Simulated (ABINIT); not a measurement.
AuTe2: optical-spectrum calculation (part 2 of 2)

Continued. System: AuTe2 (C2/m, 3 atoms in the cell). Method: Kohn-Sham DFT of a periodic cell, LDA, PseudoDojo NC SR LDA v0.4.1 standard, no spin polarisation (ABINIT 10.8.3); cutoff 952.4 eV, 8×8×6 k-mesh, fermi-dirac of 0.05 eV. The structure derives from an entry of the Crystallography Open Database.

## The program's output, continued
```
 cartesian forces (hartree/bohr) at end:
    1     -0.00000000000000    -0.00000000000000    -0.00000000000000
    2      0.00137023359722     0.00000000000000     0.00033102140085
    3     -0.00137023359722    -0.00000000000000    -0.00033102140085
 frms,max,avg= 6.6451574E-04 1.3702336E-03   0.000E+00  0.000E+00  0.000E+00 h/b

 cartesian forces (eV/Angstrom) at end:
    1     -0.00000000000000    -0.00000000000000    -0.00000000000000
    2      0.07046024454218     0.00000000000000     0.01702180482201
    3     -0.07046024454218    -0.00000000000000    -0.01702180482201
 frms,max,avg= 3.4170773E-02 7.0460245E-02   0.000E+00  0.000E+00  0.000E+00 e/A
 length scales=  1.000000000000  1.000000000000  1.000000000000 bohr
              =  0.529177210544  0.529177210544  0.529177210544 angstroms
 Fermi (or HOMO) energy (hartree) =   0.24809   Average Vxc (hartree)=  -0.40986
 Eigenvalues (hartree) for nkpt= 114  k points:
 kpt#   1, nband= 31, wtk=  0.00260, kpt=  0.0000  0.0000  0.0000 (reduced coord)
  -3.65626   -1.86864   -1.86158   -1.86053   -1.12061   -1.12014   -1.11969   -1.11940
  -1.11927   -1.11897   -1.11883   -1.11867   -1.11866   -1.11843   -0.24531   -0.12530
   0.01794    0.04015    0.04361    0.08576    0.08728    0.11944    0.21031    0.21132
   0.24660    0.24872    0.27708    0.34154    0.35684    0.42292    0.50619
      occupation numbers for kpt#   1
   2.00000    2.00000    2.00000    2.00000    2.00000    2.00000    2.00000    2.00000
   2.00000    2.00000    2.00000    2.00000    2.00000    2.00000    2.00000    2.00000
   2.00000    2.00000    2.00000    2.00000    2.00000    2.00000    2.00000    2.00000
   1.38473    0.83026    0.00000    0.00000    0.00000    0.00000    0.00000
 prteigrs : prtvol=0 or 1, do not print more k-points.

--- !EnergyTerms
iteration_state     : {dtset: 1, }
comment             : Components of total free energy in Hartree
kinetic             :  1.56048310802153E+02
hartree             :  8.71515569455896E+01
xc                  : -7.36331158418101E+01
Ewald energy        : -2.14927360378109E+02
psp_core            :  9.81405980185668E+00
local_psp           : -2.65699688780348E+02
non_local_psp       : -5.55776887638030E+01
internal            : -3.56823926214471E+02
'-kT*entropy'       : -4.20326912713340E-04
total_energy        : -3.56824346541384E+02
total_energy_eV     : -9.70968511570736E+03
band_energy         : -3.95987792569812E+01
...

 Cartesian components of stress tensor (hartree/bohr^3)
  sigma(1 1)=  9.69777532E-05  sigma(3 2)=  0.00000000E+00
  sigma(2 2)=  2.09225648E-04  sigma(3 1)=  3.47652387E-05
  sigma(3 3)=  1.23616189E-04  sigma(2 1)=  0.00000000E+00

-Cartesian components of stress tensor (GPa)         [Pressure= -4.2152E+00 GPa]
- sigma(1 1)=  2.85318400E+00  sigma(3 2)=  0.00000000E+00
- sigma(2 2)=  6.15563108E+00  sigma(3 1)=  1.02282864E+00
- sigma(3 3)=  3.63691385E+00  sigma(2 1)=  0.00000000E+00

================================================================================
== DATASET  2 ==================================================================

--- !DatasetInfo
iteration_state: {dtset: 2, }
dimensions: {natom: 3, nkpt: 114, mband: 36, nsppol: 1, nspinor: 1, nspden: 1, mpw: 5421, }
cutoff_energies: {ecut:  35.0, pawecutdg:  -1.0, }
electrons: {nelect:   5.10000000E+01, charge:   0.00000000E+00, occopt:   3.00000000E+00, tsmear:   1.83746611E-03, }
meta: {optdriver: 0, ionmov: 0, optcell: 0, iscf: -3, paral_kgb: 0, }
...

 mkfilename : getden/=0, take file _DEN from output of DATASET   1.

 Exchange-correlation functional for the present dataset will be:
  LDA: Perdew-Wang 92 LSD fit to Ceperley-Alder data - ixc=7
  J.P.Perdew and Y.Wang, PRB 45, 13244 (1992)

 Real(R)+Recip(G) space primitive vectors, cartesian coordinates (Bohr,Bohr^-1):
 R(1)=  6.7980063 -4.1711925  0.0000000  G(1)=  0.0735510 -0.1198698  0.0000488
 R(2)=  6.7980063  4.1711925  0.0000000  G(2)=  0.0735510  0.1198698  0.0000488
 R(3)= -0.0063547  0.0000000  9.5814763  G(3)=  0.0000000  0.0000000  0.1043681
 Unit cell volume ucvol=  5.4338071E+02 bohr^3
 Angles (23,13,12)=  9.00323889E+01  9.00323889E+01  6.30657708E+01 degrees

 getcut: wavevector=  0.0000  0.0000  0.0000  ngfft=  45  45  54
         ecut(hartree)=     35.000   => boxcut(ratio)=   2.07150
--------------------------------------------------------------------------------

================================================================================

--- !BeginCycle
iteration_state: {dtset: 2, }
solver: {iscf: -3, nstep: 120, nline: 4, wfoptalg: 0, }
tolerances: {tolwfr: 1.00E-12, }
...

     iter   Etot(hartree)      deltaE(h)  residm     vres2
 Non-SCF case, kpt    1 (  0.00000  0.00000  0.00000), residuals and eigenvalues=
  3.07E-13  4.16E-13  6.14E-13  7.47E-13  4.99E-13  8.11E-13  4.58E-13  6.17E-13
  4.32E-13  3.18E-13  4.82E-13  6.33E-13  5.22E-13  3.15E-13  8.38E-13  2.99E-13
  8.23E-13  2.47E-13  3.26E-13  3.38E-13  3.34E-13  6.94E-13  5.02E-13  2.79E-13
  4.57E-13  8.09E-13  4.70E-13  5.27E-13  5.73E-13  5.22E-13  6.39E-13  6.30E-13
  2.33E-09  3.85E-11  1.54E-10  7.88E-07
 -3.6563E+00 -1.8686E+00 -1.8616E+00 -1.8605E+00 -1.1206E+00 -1.1201E+00
 -1.1197E+00 -1.1194E+00 -1.1193E+00 -1.1190E+00 -1.1188E+00 -1.1187E+00
 -1.1187E+00 -1.1184E+00 -2.4531E-01 -1.2530E-01  1.7938E-02  4.0148E-02
  4.3606E-02  8.5761E-02  8.7281E-02  1.1944E-01  2.1031E-01  2.1132E-01
  2.4660E-01  2.4872E-01  2.7708E-01  3.4154E-01  3.5684E-01  4.2292E-01
  5.0619E-01  5.6494E-01  5.7657E-01  5.7977E-01  5.8619E-01  6.0667E-01
 prteigrs : prtvol=0 or 1, do not print more k-points.

--- !ResultsGS
iteration_state: {dtset: 2, }
comment   : Summary of ground state results
lattice_vectors:
- [  6.7980063,  -4.1711925,   0.0000000, ]
- [  6.7980063,   4.1711925,   0.0000000, ]
- [ -0.0063547,   0.0000000,   9.5814763, ]
lattice_lengths: [   7.97570,    7.97570,    9.58148, ]
lattice_angles: [ 90.032,  90.032,  63.066, ] # degrees, (23, 13, 12)
lattice_volume:   5.4338071E+02
convergence: {deltae:  0.000E+00, res2:  0.000E+00, residm:  1.000E-12, diffor:  0.000E+00, }
etotal    :  -3.56824347E+02
entropy   :   0.00000000E+00
fermie    :   2.48091483E-01
cartesian_stress_tensor: null
pressure_GPa: null
xred      :
- [  0.0000E+00,   0.0000E+00,   0.0000E+00, Au]
- [  3.1065E-01,   3.1065E-01,   7.1167E-01, Te]
- [  6.8935E-01,   6.8935E-01,   2.8833E-01, Te]
cartesian_forces: null
force_length_stats: {min: null, max: null, mean: null, }
...

 Integrated electronic density in atomic spheres:
 ------------------------------------------------
 Atom  Sphere_radius  Integrated_density
    1        2.00000         15.55642448
    2        2.00000         11.92028526
    3        2.00000         11.92028526
================================================================================

 ----iterations are completed or convergence reached----

 Mean square residual over all n,k,spin=   42.610E-14; max=  99.996E-14
 reduced coordinates (array xred) for    3 atoms
       0.000000000000      0.000000000000      0.000000000000
       0.310650000000      0.310650000000      0.711670000000
       0.689350000000      0.689350000000      0.288330000000

 cartesian coordinates (angstrom) at end:
    1      0.00000000000000     0.00000000000000     0.00000000000000
    2      2.23264038511976     0.00000000000000     3.60837960498522
    3      4.95869685988542    -0.00000000000000     1.46191927649808
 length scales=  1.000000000000  1.000000000000  1.000000000000 bohr
              =  0.529177210544  0.529177210544  0.529177210544 angstroms
 Eigenvalues (hartree) for nkpt= 114  k points:
 kpt#   1, nband= 36, wtk=  0.00260, kpt=  0.0000  0.0000  0.0000 (reduced coord)
  -3.65626   -1.86864   -1.86158   -1.86053   -1.12061   -1.12014   -1.11969   -1.11940
  -1.11927   -1.11897   -1.11883   -1.11867   -1.11866   -1.11843   -0.24531   -0.12530
   0.01794    0.04015    0.04361    0.08576    0.08728    0.11944    0.21031    0.21132
   0.24660    0.24872    0.27708    0.34154    0.35684    0.42292    0.50619    0.56494
   0.57657    0.57977    0.58619    0.60667
      occupation numbers for kpt#   1
   2.00000    2.00000    2.00000    2.00000    2.00000    2.00000    2.00000    2.00000
   2.00000    2.00000    2.00000    2.00000    2.00000    2.00000    2.00000    2.00000
   2.00000    2.00000    2.00000    2.00000    2.00000    2.00000    2.00000    2.00000
   1.38473    0.83026    0.00000    0.00000    0.00000    0.00000    0.00000    0.00000
   0.00000    0.00000    0.00000    0.00000
 prteigrs : prtvol=0 or 1, do not print more k-points.

--- !EnergyTerms
iteration_state     : {dtset: 2, }
comment             : Components of total free energy in Hartree
kinetic             :  1.56048309985377E+02
hartree             :  8.71515569455896E+01
xc                  : -7.36331158418101E+01
Ewald energy        : -2.14927360378109E+02
psp_core            :  9.81405980185668E+00
local_psp           : -2.65699688780348E+02
non_local_psp       : -5.55776884314608E+01
internal            : -3.56823926698905E+02
'-kT*entropy'       : -4.20326911727657E-04
total_energy        : -3.56824347025816E+02
...

--- !EnergyTermsDC
iteration_state     : {dtset: 2, }
comment             : '"Double-counting" decomposition of free energy'
band_energy         : -3.95987793180767E+01
Ewald energy        : -2.14927360378109E+02
psp_core            :  9.81405980185668E+00
xc_dc               : -1.12111846320133E+02
internal            : -3.56823926214462E+02
'-kT*entropy'       : -4.20326911727657E-04
total_energy_dc     : -3.56824346541374E+02
...

================================================================================
== DATASET  3 ==================================================================

--- !DatasetInfo
iteration_state: {dtset: 3, }
dimensions: {natom: 3, nkpt: 114, mband: 32, nsppol: 1, nspinor: 1, nspden: 1, mpw: 5421, }
cutoff_energies: {ecut:  35.0, pawecutdg:  -1.0, }
electrons: {nelect:   5.10000000E+01, charge:   0.00000000E+00, occopt:   3.00000000E+00, tsmear:   1.83746611E-03, }
meta: {optdriver: 8, wfk_task: 7, }
...

 mkfilename : getwfk/=0, take file _WFK from output of DATASET   2.

 Exchange-correlation functional for the present dataset will be:
  LDA: Perdew-Wang 92 LSD fit to Ceperley-Alder data - ixc=7
  J.P.Perdew and Y.Wang, PRB 45, 13244 (1992)

--------------------------------------------------------------------------------

 Computation of velocity matrix elements (DDK)

 Parameters extracted from the Abinit header:
    ecut:     35.0
    nkpt:    384
    mband:   36
    nsppol:  1
    nspinor: 1
    useylm:  0
    inclvkb: 2
    bmin: 1, bmax: 36
    Computing diagonal and off-diagonal matrix elements
    Between band index bmin: 1, bmax: 36

== END DATASET(S) ==============================================================
================================================================================

 -outvars: echo values of variables after computation  --------
            acell      1.0000000000E+00  1.0000000000E+00  1.0000000000E+00 Bohr
           etotal1    -3.5682434654E+02
           etotal2    -3.5682434654E+02
           etotal3     0.0000000000E+00
            fcart1    -0.0000000000E+00 -0.0000000000E+00 -0.0000000000E+00
                       1.3702335972E-03  8.6555946678E-20  3.3102140085E-04
                      -1.3702335972E-03 -8.6555946678E-20 -3.3102140085E-04
            fcart3     0.0000000000E+00  0.0000000000E+00  0.0000000000E+00
                       0.0000000000E+00  0.0000000000E+00  0.0000000000E+00
                       0.0000000000E+00  0.0000000000E+00  0.0000000000E+00
            rprim      6.7980062744E+00 -4.1711924749E+00  0.0000000000E+00
                       6.7980062744E+00  4.1711924749E+00  0.0000000000E+00
                      -6.3546767000E-03  0.0000000000E+00  9.5814762625E+00
           strten1     9.6977753182E-05  2.0922564780E-04  1.2361618926E-04
                       0.0000000000E+00  3.4765238687E-05  0.0000000000E+00
           strten3     0.0000000000E+00  0.0000000000E+00  0.0000000000E+00
                       0.0000000000E+00  0.0000000000E+00  0.0000000000E+00
           xangst      0.0000000000E+00  0.0000000000E+00  0.0000000000E+00
                       2.2326403851E+00  4.2312604665E-17  3.6083796050E+00
                       4.9586968599E+00 -3.7283785286E-17  1.4619192765E+00
             xred      0.0000000000E+00  0.0000000000E+00  0.0000000000E+00
                       3.1065000000E-01  3.1065000000E-01  7.1167000000E-01
                       6.8935000000E-01  6.8935000000E-01  2.8833000000E-01
 Calculation completed.
```

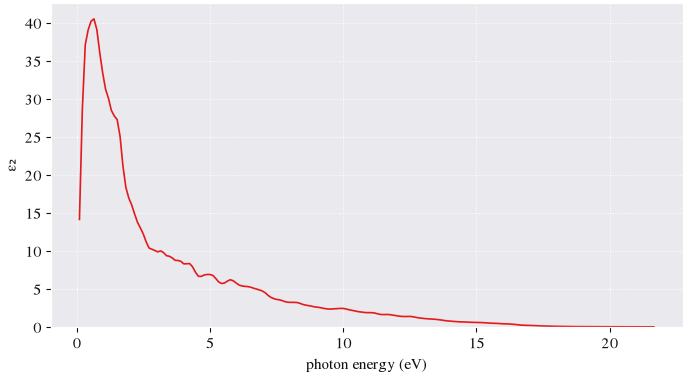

*Imaginary part of the dielectric function (first component that the program prints).*

The highest peak, 40.5, lies at 0.65 eV.

The run was set up as follows.

## Input file
```
ndtset 3

pp_dirpath "./"
pseudos "Au.upf, Te.upf"

acell 3*1.0
rprim
     6.7980062744    -4.1711924749     0.0000000000
     6.7980062744     4.1711924749     0.0000000000
    -0.0063546767     0.0000000000     9.5814762625
ntypat 2
znucl 79 52
natom 3
typat 1 2 2
chkprim 0
chksymtnons 0
tolsym 1.0e-6
xred
            0.0            0.0            0.0
   0.3106500000   0.3106500000   0.7116700000
   0.6893500000   0.6893500000   0.2883300000

ecut 35.0

ngkpt 8 8 6
nshiftk 1
shiftk 0.0 0.0 0.0
istwfk *1

ixc 7

occopt 3
tsmear 0.05 eV

nstep 80

iomode 3
prteig 0
prtebands 0

nband1 31
tolvrs1 1.0e-12
prtden1 1
prtwf1 0
kptopt1 1

iscf2 -3
getden2 1
nband2 36
nbdbuf2 4
tolwfr2 1.0e-12
nstep2 120
prtden2 0
kptopt2 1

optdriver3 8
wfk_task3 "wfk_optics_fullbz"
getwfk3 2
nband3 32
kptopt3 1
prtevk3 1
inclvkb3 2
```

## File optic.abi
```
&FILES
 ddkfile_1 = 'runo_DS3_1_EVK.nc',
 ddkfile_2 = 'runo_DS3_2_EVK.nc',
 ddkfile_3 = 'runo_DS3_3_EVK.nc',
 wfkfile = 'runo_DS3_WFK.nc'
/
&PARAMETERS
 broadening = 0.007350,
 domega = 0.002,
 maxomega = 0.8,
 scissor = 0.000000,
 tolerance = 0.002
/
&COMPUTATIONS
 num_lin_comp = 3,
 lin_comp = 11,22,33,
 num_nonlin_comp = 0
/
```

Launched with:
```bash
mpirun --bind-to none -np 4 abinit run.abi > log 2>&1
optic optic.abi > optic.log 2>&1
```

## Key numbers

| quantity | value |
| --- | --- |
| outcome | converged |
| space group (tolerance 0.01 Å) | C2/m (12) |
| electrons treated | 51 |
| free energy | −9709.6851 eV |
| Fermi energy | 6.751 eV |
| gap on the k-point mesh | none (metallic) |
| pressure | −4.22 GPa |
| largest force (length of the vector) | 0.072 eV/Å |
| hardware | 4 threads of Intel Xeon (Granite Rapids), 32 GiB of memory available, shared host |
| wall time | 4.6 min (CPU time 18 min) |
| peak memory | 1.8 GiB |

## Notes

Further notes kept with the run: Slow version without MPI-IO support. Processors send data to master. Points of doubt noted for this run: no intraband term. Spin–orbit coupling is left out, which matters for Au.
